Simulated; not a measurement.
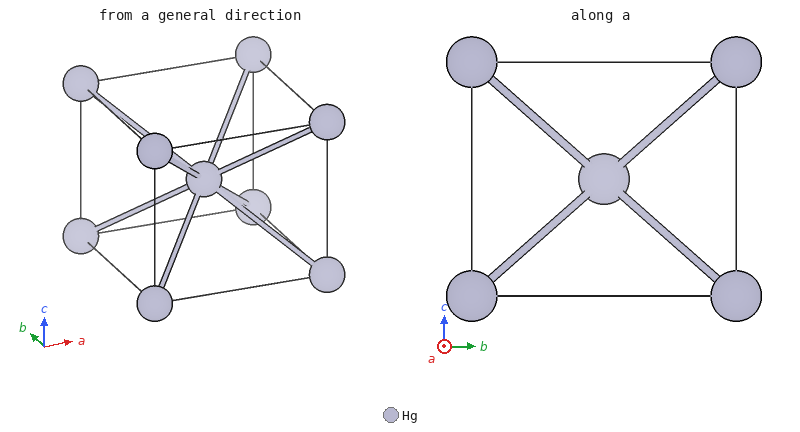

The crystal in a ball-and-stick representation, seen from a general direction and along the a axis. The edges of the conventional unit cell are marked.

The cell is given by a = 3.78 Å, b = 3.78 Å, c = 3.34 Å, α = 90.00°, β = 90.00°, γ = 90.00°.

> How many atoms are there in one cell?

2 (mercury), counting shared atoms by their share.

> What lattice type does the structure have?

Body-centred tetragonal.

> Which of the 230 space groups is it?

I4/mmm (No. 139), with Hg on 2a.

> What is the topology of the bonding, in broad terms?

The bonds build a three-dimensional framework.

Provenance: a structure listed in the Materials Project. It is drawn as it came out of a relaxation with the program, DFT PBEsol, scalar-relativistic, plane waves, PAW.

Time and hardware: a run of the PBEsol cell relaxation behind this needed 50 s of wall time on one thread (processor not recorded). The program was a development build.
